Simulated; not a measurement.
## Single-point calculation of MnS2

The run: single-point calculation of MnS2 (Pa-3, 12 atoms in the cell). Method and program: DFT, PBE+U, PAW, plane waves, scalar-relativistic, Ueff = 4.9 eV on Mn d, spin-polarised.

The structure derives from an entry of the Crystallography Open Database. It belongs to a series of runs on one base structure; here: Fermi-Dirac width 0.001 eV, density mixing alone. Figures and captions count atoms from 1; the log counts them from 0 in places.

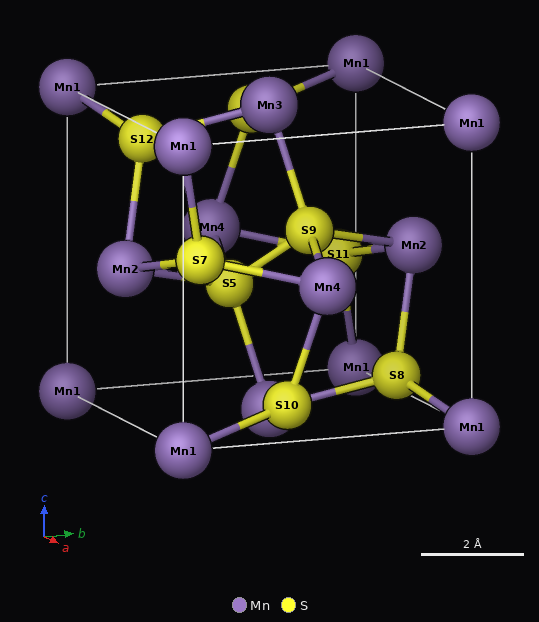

Fig. 1: The structure (ball-and-stick view of the cell of the calculation, seen slightly off an axis; atoms are numbered from 1 in the order of the input). Near neighbours in the crystal (not all of them lie inside the picture): Mn has 6 S at 2.59 Å; S has 3 Mn at 2.59 Å and 1 S at 2.09 Å.

**Key numbers**

| quantity | value |
| --- | --- |
| outcome | converged |
| space group (tolerance 0.01 Å) | Pa-3 (205) |
| electrons treated | 108 |
| free energy | −22811.9157 eV |
| Fermi energy | 9.522 eV |
| net moment of the cell | 20.00 μB |
| integrated absolute moment | 20.01 μB |
| pressure | 4.41 GPa |
| largest force (length of the vector) | 0.049 eV/Å |
| hardware | 2 threads of Arm Neoverse V2, 24 GiB of memory available, shared host |
| wall time | 5 s (CPU time 9.6 s) |
| peak memory | 0.65 GiB |

**The input**
```yaml
crystal:
  lattice:
    - [6.097, 0.0, 0.0]
    - [0.0, 6.097, 0.0]
    - [0.0, 0.0, 6.097]
  atoms:
    - { symbol: Mn, position: [0.0, 0.0, 0.0], spin: 4.5 }
    - { symbol: Mn, position: [0.5, 0.0, 0.5], spin: 4.5 }
    - { symbol: Mn, position: [0.5, 0.5, 0.0], spin: 4.5 }
    - { symbol: Mn, position: [0.0, 0.5, 0.5], spin: 4.5 }
    - { symbol: S, position: [0.4012, 0.4012, 0.4012] }
    - { symbol: S, position: [0.0988, 0.5988, 0.9012] }
    - { symbol: S, position: [0.9012, 0.0988, 0.5988] }
    - { symbol: S, position: [0.5988, 0.9012, 0.0988] }
    - { symbol: S, position: [0.5988, 0.5988, 0.5988] }
    - { symbol: S, position: [0.9012, 0.4012, 0.0988] }
    - { symbol: S, position: [0.0988, 0.9012, 0.4012] }
    - { symbol: S, position: [0.4012, 0.0988, 0.9012] }
magnetization:
  spin_polarized: true
hamiltonian:
  xc: pbe
  pseudopotentials: { kind: paw }
  hubbard: { sites: [{ species: Mn, l: d, u_eff: 4.9 }] }
basis:
  ecutwfc: 420
kpoints:
  mp_grid: { grid: [3, 3, 3] }
scf:
  occupations: { method: fermi_dirac, width: 0.001 }
  lower_state_search: "off"
  algorithm: density_mixing
  max_iter: 80
  mixing: {}
output:
  forces: true
  stress: true
```

Run as:
```bash
dft run input.yaml --threads 2 --pin off --max-ram 5120MiB --backend cpu --events-out ev --progress --plain --runs-dir out
```

**Log**
```
Mn: projections on atomic orbitals take those of the free atom [Ne] 3s2 3p6 3d5 4s2, of charge +0.00 (hamiltonian.pseudopotentials.projection_atoms); the dataset's partial waves leave at most 9.0e-7 of an orbital's norm unspanned inside its sphere
S: projections on atomic orbitals take those of the free atom [Ne] 3s2 3p4, of charge +0.00 (hamiltonian.pseudopotentials.projection_atoms); the dataset's partial waves leave at most 1.6e-7 of an orbital's norm unspanned inside its sphere
Engine: dft, aarch64-unknown-linux-gnu
Pseudopotentials: kind: paw
Pseudopotential: Mn, paw, valence charge 15, recommended cutoff 420 eV (normal), Mn.paw
Pseudopotential: S, paw, valence charge 6, recommended cutoff 420 eV (normal), S.paw
Functional definition: PBE
  parameter kappa = 0.804
  parameter beta = 0.06672455060314922
  exchange = pbe_x(kappa = kappa, mu = beta*pi^2/3)
  correlation = pbe_c(beta = beta)
Crystal: 12 atoms, lattice volume = 226.646 Å³
Basis set: ecut = 420 eV, 4385 PW (Γ), exchange–correlation on 90×90×90 points (8 copies of the dense FFT grid, shifted against one another)
Bands: 76, of which v1, the nominal top of the filled ones, is band 54 counted from 1 (53 counted from 0)
Symmetry: 24 space group operations
Space group: Pa-3 (ITA 205), of the structure as read, at distance tolerance 6.1e-5 Å
Magnetic group: BNS 205.33 (UNI 1535), of the structure as read, at distance tolerance 6.1e-5 Å
k-points: 4 of 27
Non-local potential: Mn, projectors of the file, l = 0: 3, l = 1: 2, l = 2: 3, l = 3: 1
Non-local potential: S, projectors of the file, l = 0: 2, l = 1: 2, l = 2: 2
PAW form: soft (Blöchl's): semilocal exchange-correlation on the pseudo side does not see the compensation charge
PAW one-centre angular grid: Mn, 590 points (default); XC on 64 Gauss nodes
PAW one-centre angular grid: S, 110 points (default); XC on 64 Gauss nodes
Initial density: superposition of atomic densities (chi_scale 0.1, normalization cell, long waves kept (reshape's long-wave potential 0.00 eV rms))
Starting moments: Σ|m| = 18 μB on 4 of 12 sites
Initial wavefunctions: pseudopotential atomic-orbital guess
Functional: x = pbe(κ = 0.804, μ = 0.2195149727645171), c = pbe(β = 0.06672455060314922)
SCF iter   1: F=—  HF=-22812.657914 eV  |F-HF|=—  |Δ(HF+E_count)|=         —  Δρ=4.64e-2 (↑4.64e-2 ↓2.36e-2)  dr2=4.80e0  dr2_m=1.46e0  M=20.000 μB ∫|m|=20.000 μB  β_m=0.30  ethr=3.10e-3  ⟨swp⟩=6.2  Hψ=2292  notcnv=0  defer=8
preconditioner: auto → Resta (q_TF=auto, 2.411 Å⁻¹)  ε∞=5.9  [insulator: Δε(μ)=0.830 eV  Ē_g=9.739 eV  σ=0.001 eV  W_gap=1.00  n_scr=56 (ndim 8)  ℏωp=21.5 eV  f_vac=0.000  D(μ)=0.00/eV (n_scr^D=0)  ε∞_Penn≈5.9]
spin=Collinear: Resta preconditioning applied to the charge; magnetization (m = ρ↑ − ρ↓) channel mixes plain (no charge-response kernel on spin).
SCF iter   2: F=—  HF=-22812.115599 eV  |F-HF|=—  |Δ(HF+E_count)|=   5.42e-1  Δρ=2.75e-2 (↑2.75e-2 ↓1.91e-2)  dr2=1.91e0  dr2_m=6.10e-1  M=20.000 μB ∫|m|=20.000 μB  β_m=0.30  ethr=3.10e-3  ⟨swp⟩=2.6  Hψ=977  notcnv=0  defer=64
Mixer restart at iter 2: flushing history
spin-set hold released at iteration 2 (the charge has settled, or the pull on large starting moments outlasts its swing): the magnetisation degrees of freedom join the quasi-Newton model from the next iteration; the mixer history was flushed
SCF iter   3: F=—  HF=-22811.994524 eV  |F-HF|=—  |Δ(HF+E_count)|=   1.21e-1  Δρ=1.78e-2 (↑1.78e-2 ↓1.45e-2)  dr2=9.67e-1  dr2_m=2.67e-1  M=20.000 μB ∫|m|=20.000 μB  β_m=0.61  ethr=1.77e-3  ⟨swp⟩=1.9  Hψ=645  notcnv=0  defer=64
SCF iter   4: F=—  HF=-22811.911263 eV  |F-HF|=—  |Δ(HF+E_count)|=   8.33e-2  Δρ=3.12e-3 (↑3.12e-3 ↓2.19e-3)  dr2=5.56e-2  dr2_m=3.64e-3  M=20.000 μB ∫|m|=20.005 μB  β_m=0.62  ethr=8.96e-4  ⟨swp⟩=2.6  Hψ=892  notcnv=0  defer=64
SCF iter   5: F=—  HF=-22811.911001 eV  |F-HF|=—  |Δ(HF+E_count)|=   2.63e-4  Δρ=1.31e-3 (↑1.31e-3 ↓8.18e-4)  dr2=6.95e-3  dr2_m=7.87e-4  M=20.000 μB ∫|m|=20.008 μB  β_m=0.81  ethr=5.15e-5  ⟨swp⟩=3.2  Hψ=1152  notcnv=0  defer=68
SCF iter   6: F=—  HF=-22811.915427 eV  |F-HF|=—  |Δ(HF+E_count)|=   4.43e-3  Δρ=1.85e-4 (↑1.85e-4 ↓1.49e-4)  dr2=2.33e-4  dr2_m=1.23e-5  M=20.000 μB ∫|m|=20.009 μB  β_m=0.91  ethr=6.43e-6  ⟨swp⟩=2.6  Hψ=989  notcnv=0  defer=68
SCF iter   7: F=—  HF=-22811.915725 eV  |F-HF|=—  |Δ(HF+E_count)|=   2.98e-4  Δρ=5.61e-5 (↑5.61e-5 ↓4.51e-5)  dr2=2.09e-5  dr2_m=4.24e-7  M=20.000 μB ∫|m|=20.009 μB  β_m=0.95  ethr=2.16e-7  ⟨swp⟩=2.9  Hψ=1013  notcnv=0  defer=68
SCF iter   8: F=—  HF=-22811.915664 eV  |F-HF|=—  |Δ(HF+E_count)|=   6.12e-5  Δρ=1.19e-5 (↑1.19e-5 ↓6.52e-6)  dr2=4.45e-7  dr2_m=4.51e-8  M=20.000 μB ∫|m|=20.009 μB  β_m=0.98  ethr=1.93e-8  ⟨swp⟩=2.4  Hψ=984  notcnv=0  defer=68
SCF iter   9: F=-22811.915665 eV  HF=-22811.915665 eV  |F-HF|=3.42e-8  |Δ(HF+E_count)|=   6.81e-7  Δρ=2.46e-6 (↑2.46e-6 ↓2.28e-6)  dr2=4.03e-8  dr2_m=2.52e-10  M=20.000 μB ∫|m|=20.009 μB  ethr=9.26e-11  ⟨swp⟩=4.0  Hψ=1711  notcnv=0
SCF 1 converged in 9 iterations: F = -22811.915665 eV  dr2 = 4.03e-8
  greatest PAW one-centre occupation: 1.003 electrons in one spin orbital (limit 2), on the Mn atom at site 2 (counted from 0), in its partial waves of l = 1
```

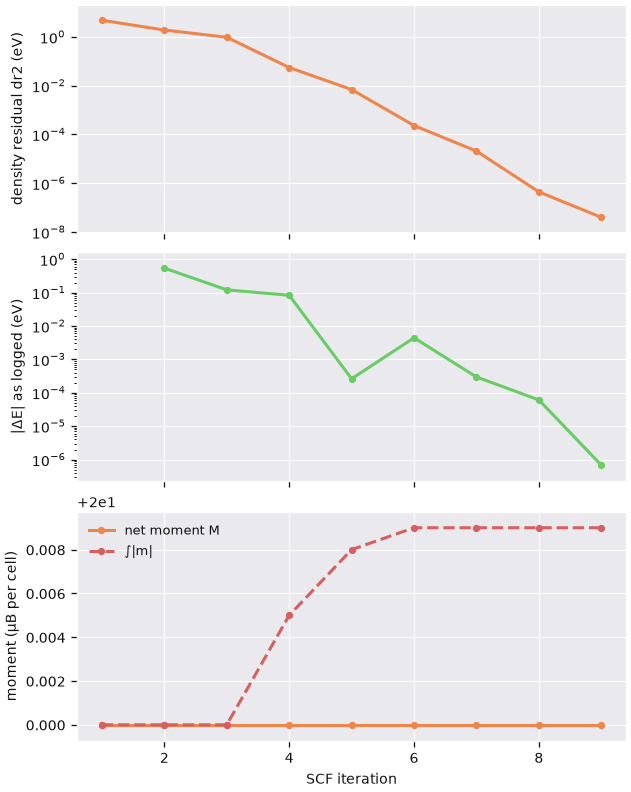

Fig. 2: Convergence of the self-consistent field: density residual dr2, size of the energy change and magnetic moment against the SCF iteration. The residual falls at every step. The net moment stays at 20.0 μB per cell.

```
SCF converged after 9 iterations
Magnetization: 20.0000 μB (64.0000 up, 44.0000 down)
Absolute magnetization: 20.0094 μB (∫|ρ↑−ρ↓|, with the PAW one-centre terms)
Spin contamination: 0.0487 ħ² per cell (⟨S²⟩ above its minimum at these occupations)
Per-site moments (μB) at R_I (Å): [(4.479347388366654, 1.068463982056401), (4.479347388366651, 1.0684639820564008), (4.479347388366646, 1.0684639820564008), (4.479347388366653, 1.0684639820564008), (0.04017601472536759, 0.8607711756981544), (0.04017601472536768, 0.8607711756981544), (0.040176014725366666, 0.8607711756981544), (0.04017601472536743, 0.8607711756981544), (0.04017601472536726, 0.8607711756981544), (0.040176014725367026, 0.8607711756981544), (0.040176014725367165, 0.8607711756981544), (0.04017601472536768, 0.8607711756981544)]
Free energy (F): -22811.915665 eV
Harris-Foulkes:  -22811.915665 eV  (|F-HF|=3.42e-8)
Internal energy: -22811.915665 eV  (E = F + TS)
E sigma→0 (E₀):  -22811.915665 eV
Fermi energy:    9.521817 eV
--- Per-component energies (eV) ---
  E_band       = -1348.675944
  E_kinetic    = 2047.267897
  E_local      = -11148.472883  (includes V_loc(G=0)·N_el)
  E_nonlocal   = 1241.023426
  E_hartree    = 4548.369083
  E_xc         = -1220.156602
  E_vxc        = -1266.053331  (∫ρ·V_xc dr)
  E_hubbard    = 2.541559  (on-site DFT+U / exact-exchange correction)
  E_vhub       = -46.170443  (the Hubbard potential's part of the band-sum identity)
  E_paw        = -10029.585114  (= ΣΔE_a)
  E_vpaw       = -1273.022772  (= ΣTr[D̂ρ^β])
  E_aug_tail   = -0.000024  (compensation charges beyond the density's cutoff)
  E_ewald      = -8252.903007
  E_smearing   = -0.000000  (= −TS)
  E_closure    = -0.000000  (closes the sum)
  Σ components = -22811.915665   (vs F -22811.915665, Δ=0.00e0)
--- Forces (eV/Å), atoms counted from 1 ---
  atom   1  Mn     0.00000000    -0.00000000    -0.00000000
  atom   2  Mn     0.00000000    -0.00000000     0.00000000
  atom   3  Mn     0.00000000    -0.00000000    -0.00000000
  atom   4  Mn     0.00000000    -0.00000000     0.00000000
  atom   5  S     -0.02816235    -0.02816235    -0.02816235
  atom   6  S      0.02816235     0.02816235    -0.02816235
  atom   7  S     -0.02816235     0.02816235     0.02816235
  atom   8  S      0.02816235    -0.02816235     0.02816235
  atom   9  S      0.02816235     0.02816235     0.02816235
  atom  10  S     -0.02816235    -0.02816235     0.02816235
  atom  11  S      0.02816235    -0.02816235    -0.02816235
  atom  12  S     -0.02816235     0.02816235    -0.02816235
  max |Σ_I F_I| component: 2.43e-17 eV/Å
--- Stress (GPa, compression-positive) ---
        4.414647       0.000000       0.000000
        0.000000       4.414647       0.000000
        0.000000       0.000000       4.414647
  P = ⅓ Tr σ = 4.4146 GPa (44.146 kbar)
Occupation matrices written to [file]
```

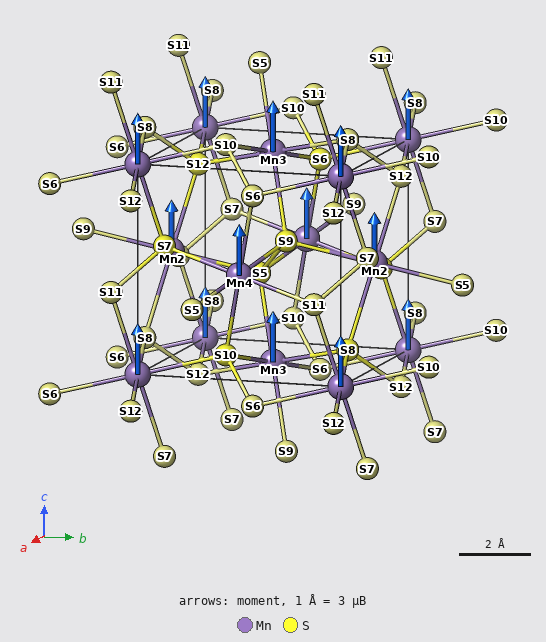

Fig. 3: Magnetic moments of the sites as blue arrows (ball-and-stick view of the cell of the calculation, seen slightly off an axis; neighbours outside the cell are drawn fainter; atoms are numbered from 1 in the order of the input); small moments hardly show. The run is collinear, so the axis drawn is arbitrary. Site moments: all 4 Mn atoms (4.48 μB). They are counted near the atoms and needn't add up to the moment of the cell.
